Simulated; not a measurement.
## Electronic structure of Si₂₇BC₂₈ (cell with a defect) in real space

Si₂₇BC₂₈ (cell with a defect), 56 atoms, a = 8.19 Å, b = 8.19 Å, c = 10.13 Å, α = 90.00°, β = 90.00°, γ = 120.00°.

The program warned that a starting moment wasn't kept; spin-polarised, but the moments vanished.

Computed with an electronic-structure code, DFT PBE, scalar-relativistic, plane waves, PAW.

In a PAW calculation such maps are meaningful between the atoms, not at the nuclei.

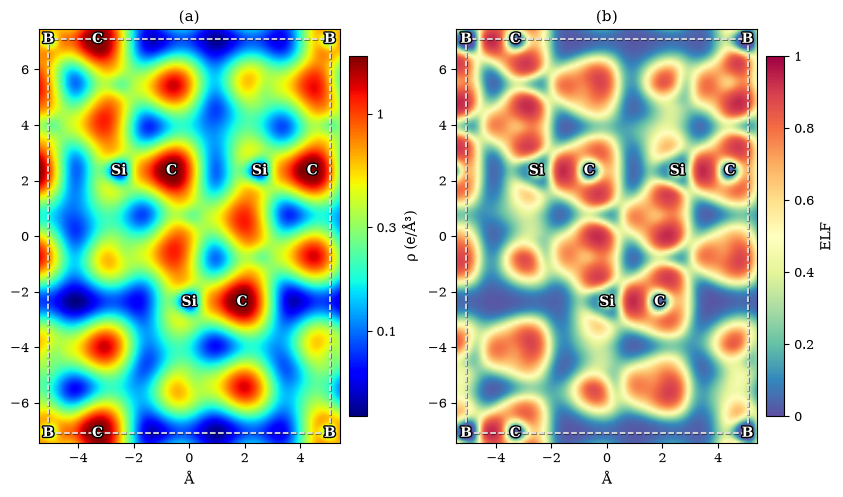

Figure 1. (a) valence pseudo-density; (b) ELF on the (110) plane of the calculation cell.

Interpret the plot.

Answer. Atoms in the plane: B, Si and C.
Atoms just off the plane (Si, 0.6 Å away and C, 0.5 Å away) can leave unmarked features too.
B–C (1.77 Å): ρ is about 0.93 e/Å³ halfway; the ELF peaks at about 0.95 between the atoms.
Si–C (1.90 Å): ρ is about 0.86 e/Å³ halfway; the ELF peaks at about 0.95 between the atoms.
Between the atoms the lowest density in this plane is 0.04 e/Å³.

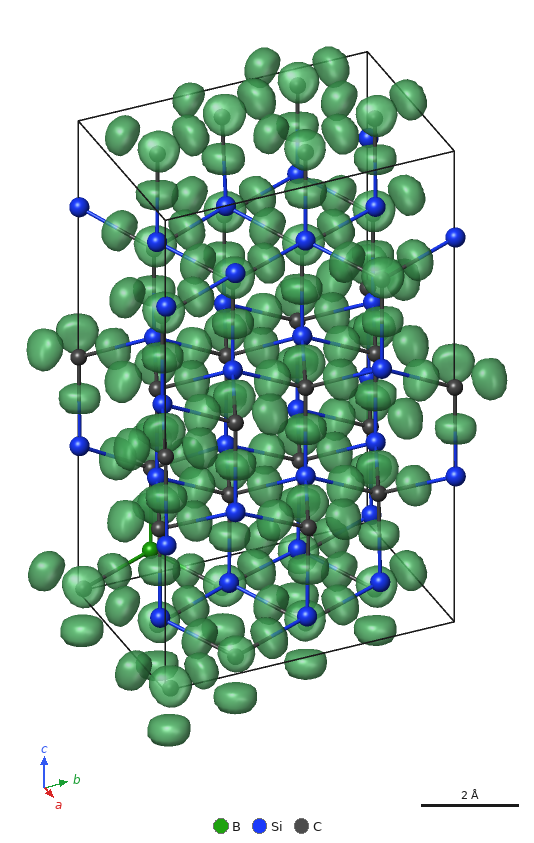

Figure 2. Isosurface of the ELF at 0.85 (green), seen slightly off an axis. Only the valence region is drawn (cores and ρ < 0.01 e/Å³ removed). Sticks mark near contacts.

Identify the bonds, lone pairs and shells in this picture.

Answer. The surface consists of four regions between bonded B–C atoms and 108 regions between bonded C–Si atoms, counted in one cell of 56 atoms. Any copies at cell faces, edges or corners count once. Profiles from the grid: B–C (1.75 Å): the ELF peaks at about 0.95 between the atoms. Si–C (1.89 Å): the ELF peaks at about 0.95 between the atoms.

Does the calculation make it a metal, or give it a gap?

Answer. It has no gap at the Fermi level at this level of theory.

The PBE relaxation behind this (56 atoms in its input) needed 3.9 min (wall time) on 4 threads of Intel Xeon Platinum 8375C (Ice Lake), with a peak memory of 3.2 GiB. The command was `dft run input.yaml --threads 4 --pin off --max-ram 10240MiB --backend cpu --events-out ev --progress --plain --runs-dir out`. The host was shared, and the program was a development build.
